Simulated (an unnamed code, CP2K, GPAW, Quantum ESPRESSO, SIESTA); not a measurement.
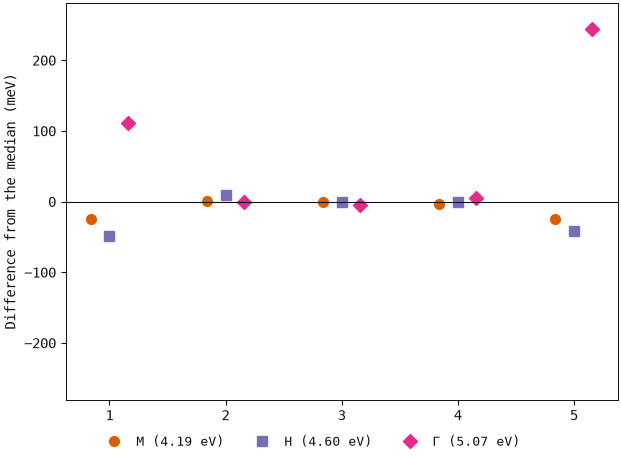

Lowest conduction level at each named k point, counted from the valence-band top at H, for layered hexagonal BN, space group P6_3/mmc (No. 194), 4 atoms in the cell; a = 2.498 Å, c = 6.636 Å (hexagonal axes). Five programs ran PBEsol (no spin polarisation, no spin-orbit coupling) on the same cell and 12×12×4 k mesh. The plot shows each result less the median of the plane-wave runs, which the legend gives.

**The programs are the unnamed code, CP2K, GPAW, Quantum ESPRESSO and SIESTA. Which number lies farthest out, and which program is it likely to be?**

Number 5, off by +244 meV at Γ; it is CP2K (local basis). The numbers: 1 SIESTA; 2 Quantum ESPRESSO; 3 the unnamed code; 4 GPAW; 5 CP2K.

The plane-wave programs (unnamed code, GPAW and Quantum ESPRESSO) agree within 10 meV at these points. CP2K departs by up to +244 meV (at Γ) and SIESTA departs by up to +111 meV (at Γ).

| program | kind | valence electrons | M (eV) | H (eV) | Γ (eV) |
| --- | --- | --- | --- | --- | --- |
| SIESTA | local basis | 16 | 4.165 | 4.555 | 5.178 |
| Quantum ESPRESSO | plane waves | 16 | 4.191 | 4.612 | 5.067 |
| unnamed code | plane waves | 16 | 4.190 | 4.603 | 5.062 |
| GPAW | plane waves | 16 | 4.187 | 4.603 | 5.072 |
| CP2K | local basis | 16 | 4.166 | 4.561 | 5.311 |

Settings. PseudoDojo 0.4 standard (PBEsol files), DZP (energy shift 0.003 Ry) basis, Fermi-Dirac smearing of 0.05 eV (SIESTA 5.4.2). GBRV 1.5 PBEsol, 612 eV cutoff, Fermi-Dirac smearing of 0.05 eV (Quantum ESPRESSO 7.5). Unnamed-code PAW, 420 eV cutoff, fixed occupations (unnamed code). PAW data sets generated in the run's folder for this functional, 800 eV cutoff, Fermi-Dirac smearing of 0.05 eV (GPAW 26.7.0). POTENTIAL_UZH N GTH-PBE-q5, B GTH-PBE-q3; TZVP-MOLOPT-PBE-GTH basis, Fermi-Dirac smearing of 0.05 eV (CP2K 2026.2).

LDA, GGA and most meta-GGA functionals understate gaps. CP2K and SIESTA: the basis of atomic orbitals isn't converged, which shifts gaps and empty levels. The unnamed code: the PAW data sets were made with another functional. CP2K: the potentials were made for another functional.

Wall time with 4 atoms in the input: unnamed code, 26 s on 2 threads. The hosts were shared, so the times are rough. The unnamed code was a development build.
